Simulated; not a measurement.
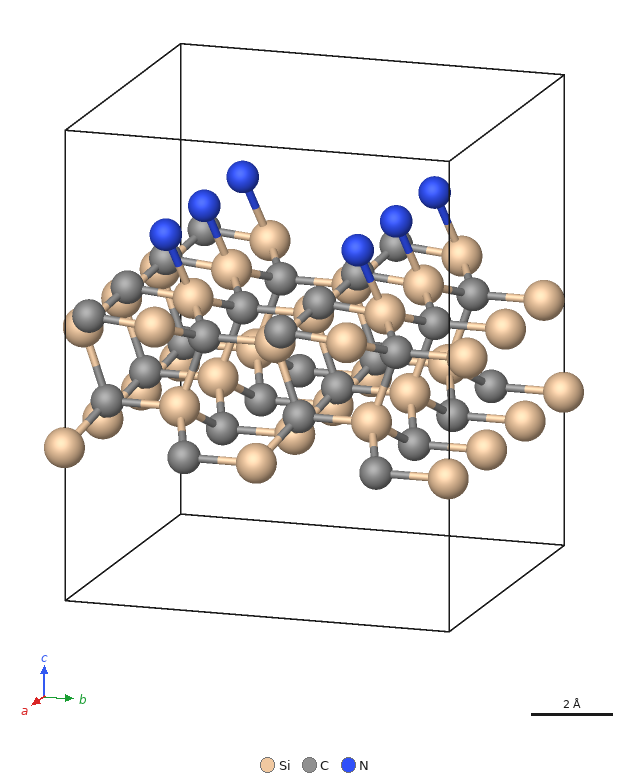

The structure (ball-and-stick view of the 3 × 2 repeat of the cell, with the vacuum cut short, seen slightly off an axis).

# Single-point calculation of Si$_{4}$C$_{4}$N (part 1 of 3)

Si$_{4}$C$_{4}$N (slab, 9 atoms in the cell), computed with DFT LDA, scalar-relativistic, plane waves, PAW, PAW set soft_1, spin-polarised.

The structure derives from an entry of the Crystallography Open Database. Figures and captions count atoms from 1; the log counts them from 0 in places.

**Input**
```yaml
crystal:
  lattice:
    - [3.0563072972, 0.0, 0.0]
    - [0.0, 5.0163291782, 0.0]
    - [0.0, 0.0, 20.4250251279]
  atoms:
    - { symbol: Si, position: [0.0, 0.9953970936, 0.1958381924] }
    - { symbol: C, position: [0.0, 0.6196029064, 0.1958381924] }
    - { symbol: Si, position: [0.5, 0.4953970936, 0.2390342185] }
    - { symbol: C, position: [0.5, 0.1196029064, 0.2390342185] }
    - { symbol: Si, position: [0.5, 0.9933394627, 0.3292347769] }
    - { symbol: C, position: [0.5, 0.6245248131, 0.3294620292] }
    - { symbol: Si, position: [0.0, 0.4657447869, 0.3562293512] }
    - { symbol: C, position: [0.0, 0.1236384371, 0.3635258748] }
    - { symbol: "N", position: [0.25, 0.3736384371, 0.4433299382], spin: 3.0 }
basis:
  ecutwfc: 420
kpoints:
  mp_grid: { grid: [9, 6, 1] }
hamiltonian:
  xc: lda
  pseudopotentials: { kind: paw, paw: { folder: soft_1 } }
scf:
  occupations: { method: gaussian, width: 0.05 }
output:
  forces: true
  eigenvalues: true
  populations: true
magnetization:
  spin_polarized: true
efield:
  axis: 3
  dipole_correction: true
  ramp_width: 0.04
```

Machine: 1 thread of Intel Xeon (Sapphire Rapids), 32 GiB of memory available, shared host.

Command:
```bash
dft run input.yaml --threads 1 --pin off --max-ram 3072MiB --backend cpu --events-out ev --progress --plain --runs-dir out
```

**What the program printed**
```
Warning: [file] the record states the generating functional pbe (its physics header spells it `PBE`), which answers neither for hamiltonian.xc's functional nor for the lda family's — results may be inconsistent (PPs are generated against a specific XC)
Warning: [file] the record states the generating functional pbe (its physics header spells it `PBE`), which answers neither for hamiltonian.xc's functional nor for the lda family's — results may be inconsistent (PPs are generated against a specific XC)
Warning: [file] the record states the generating functional pbe (its physics header spells it `PBE`), which answers neither for hamiltonian.xc's functional nor for the lda family's — results may be inconsistent (PPs are generated against a specific XC)
Engine: dft, x86_64-unknown-linux-gnu
Pseudopotentials: kind: paw
Pseudopotential: Si, paw, valence charge 4, recommended cutoff 420 eV (normal), [file]
Pseudopotential: C, paw, valence charge 4, recommended cutoff 420 eV (normal), [file]
Pseudopotential: N, paw, valence charge 5, recommended cutoff 420 eV (normal), [file]
Functional definition: SPW92
  exchange = slater_x
  correlation = pw_c
Crystal: 9 atoms, lattice volume = 313.145 Å³
Basis set: ecut = 420 eV, 6091 PW (Γ)
Bands: 29, of which v1, the nominal top of the filled ones, is band 19 counted from 1 (18 counted from 0)
Symmetry: 1 space group operations
k-points: 28 of 54 (time reversal used)
Non-local potential: Si, projectors of the file, l = 0: 2, l = 1: 2, l = 2: 1
Non-local potential: C, projectors of the file, l = 0: 2, l = 1: 2, l = 2: 1
Non-local potential: N, projectors of the file, l = 0: 2, l = 1: 2, l = 2: 1
PAW form: soft (Blöchl's): semilocal exchange-correlation on the pseudo side does not see the compensation charge
PAW frozen core: Si, regenerated for the run's functional, and the local potential with it (the file was generated under x = pbe(κ = 0.804, μ = 0.2195149727645171), c = pbe(β = 0.06672455060314922))
PAW frozen core: C, regenerated for the run's functional, and the local potential with it (the file was generated under x = pbe(κ = 0.804, μ = 0.2195149727645171), c = pbe(β = 0.06672455060314922))
PAW frozen core: N, regenerated for the run's functional, and the local potential with it (the file was generated under x = pbe(κ = 0.804, μ = 0.2195149727645171), c = pbe(β = 0.06672455060314922))
PAW one-centre angular grid: Si, 110 points (default); XC on 64 Gauss nodes
PAW one-centre angular grid: C, 110 points (default); XC on 64 Gauss nodes
PAW one-centre angular grid: N, 110 points (default); XC on 64 Gauss nodes
Initial density: superposition of atomic densities (neutral atoms: chi_scale 0, normalization atom)
Starting moments: Σ|m| = 3 μB on 1 of 9 sites
Initial wavefunctions: pseudopotential atomic-orbital guess
Functional: x = slater, c = lda
```

Run time: the LDA single point behind this (9 atoms in its input) took 86 s (wall time) on one thread of Intel Xeon Platinum 8488C (Sapphire Rapids). The machine was shared, so the time is rough. The program was a development build.
